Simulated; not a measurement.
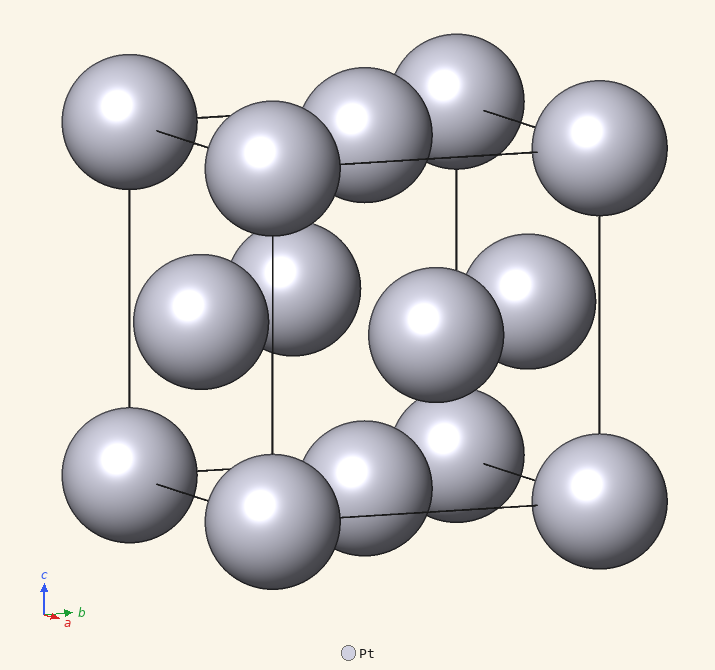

A spheres-only rendering, viewed slightly off an axis. Lines trace the edges of the conventional unit cell.

Pt, face-centred cubic (Cu type), space group Fm-3m (No. 225), a = 3.970 Å, b = 3.970 Å, c = 3.970 Å, α = 90.00°, β = 90.00°, γ = 90.00°. The structure was taken from a structure as deposited in the Crystallography Open Database. Earlier steps of the study may have refined or changed the cell and positions. It went into a calculation with the program.

This one geometry was computed with an electronic-structure code (DFT, plane waves, PAW) at four levels of theory: LDA, r2SCAN, PBE and PBE with spin-orbit coupling.

### Which level gives the highest pressure at this volume, and what does that say about its equilibrium volume?

Highest: PBE (0.0 GPa) and PBE with spin-orbit coupling (0.5 GPa), which points to the largest equilibrium volume. Lowest, with the smallest volume: LDA (-15.3 GPa). Levels within 0.5 GPa of each other can't be told apart.

### How does the band gap change with the level of theory?

All levels give a metal.

### Collect the results in a table.

| level | cutoff (eV) | k-mesh of the run's cell | gap (eV) | pressure (GPa) |
| --- | --- | --- | --- | --- |
| LDA | 420 | 18×18×18 | metal | -15.3 |
| r2SCAN | 500 | 18×18×18 | metal | -5.8 |
| PBE | 420 | 18×18×18 | metal | 0.0 |
| PBE with spin-orbit coupling | 420 | 18×18×18 | metal | 0.5 |

Gaps are taken on the k-mesh or band path of each run.

Wall-clock times: LDA single point, 5.9 s; PBE single point, 8 s; PBE single point with spin-orbit coupling, 8.4 s; r2SCAN single point, 10 s. They ran on one thread of Arm Neoverse V2 or Intel Xeon 6975P-C (Granite Rapids). Launch command: `dft run input.yaml --threads 1 --pin off --max-ram 2560MiB --backend cpu --events-out ev --progress --plain --runs-dir out`. This isn't a like-for-like benchmark. The hosts were shared, and the program was a development build.
